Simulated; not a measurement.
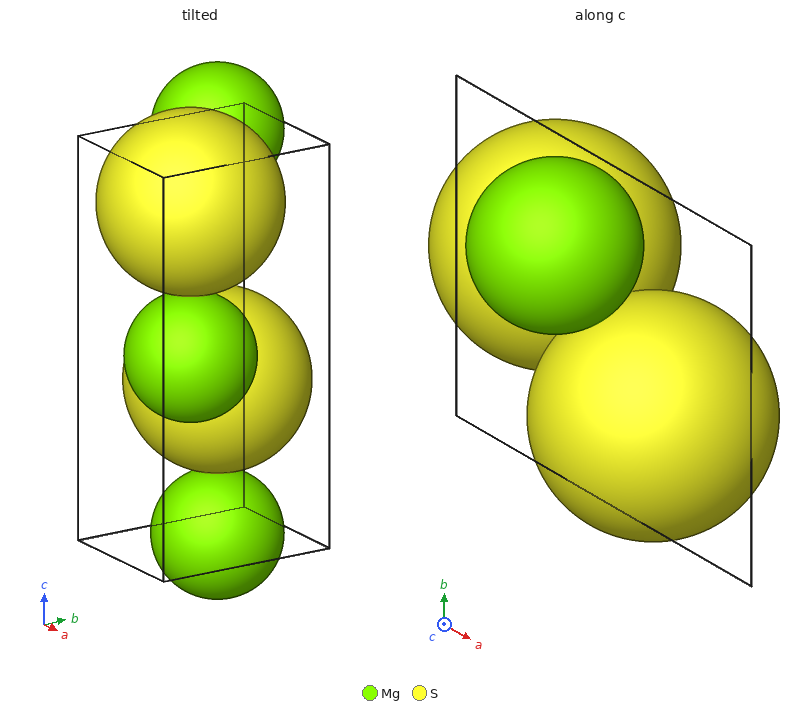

The crystal in a space-filling representation, seen slightly off an axis and along the c axis. The outline marks the conventional unit cell.

MgS, wurtzite, space group P6_3mc (No. 186), a = 4.029 Å, b = 4.029 Å, c = 6.454 Å, α = 90.00°, β = 90.00°, γ = 120.00°. Provenance: a structure listed in the Materials Project. Earlier steps of the study may have refined or changed the cell and positions. It went into a calculation with the program.

This one geometry was computed with an electronic-structure code (DFT, plane waves, PAW) at six levels of theory: r2SCAN, r2SCANh, LC-wPBE, PBE0, PBE and dielectric-dependent PBE0 (fraction 1/eps_inf of PBE). It was relaxed beforehand with r2SCAN.

> Which level gives the highest pressure at this volume, and what does that say about its equilibrium volume?

Highest: PBE (1.1 GPa), which points to the largest equilibrium volume. Lowest, with the smallest volume: LC-wPBE (-1.1 GPa). Levels within 0.5 GPa of each other can't be told apart.

> How does the band gap change with the level of theory?

PBE: a gap of 3.47 eV, direct; r2SCAN: a gap of 4.15 eV, direct; r2SCANh: a gap of 4.72 eV, direct; dielectric-dependent PBE0 (fraction 1/eps_inf of PBE): a gap of 5.20 eV, direct; PBE0: a gap of 5.21 eV, direct; LC-wPBE: a gap of 9.52 eV, direct.

> Collect the results in a table.

| level | cutoff (eV) | k-mesh of the run's cell | gap (eV) | pressure (GPa) |
| --- | --- | --- | --- | --- |
| r2SCAN | 500 | 12×12×4 | 4.15 | 0.0 |
| r2SCANh | 500 | 6×6×4 | 4.72 | -0.2 |
| LC-wPBE | 420 | 6×6×4 | 9.52 | -1.1 |
| PBE0 | 420 | 6×6×4 | 5.21 | 0.0 |
| PBE | 420 | 12×12×4 | 3.47 | 1.1 |
| dielectric-dependent PBE0 (fraction 1/eps_inf of PBE) | 420 | 6×6×4 | 5.20 | 0.0 |

Gaps are taken on the k-mesh, the band path or extra points of each run.

Timing: 6 timed runs behind this (inputs of 4 atoms) took 10 s to 2.2 min of wall time each (median 87 s), on 2 threads of Arm Neoverse V1. For example: PBE band structure, 10 s; r2SCAN single point, 16 s; LC-wPBE single point, 73 s; PBE0 single point, 1.7 min; r2SCANh single point, 2.1 min. Launch command: `dft run input.yaml --threads 2 --pin off --max-ram 2211MiB --backend cpu --events-out ev --progress --plain --runs-dir out`. Each time covers all that its run computed. The hosts were shared, so the times are rough. The program was a development build.
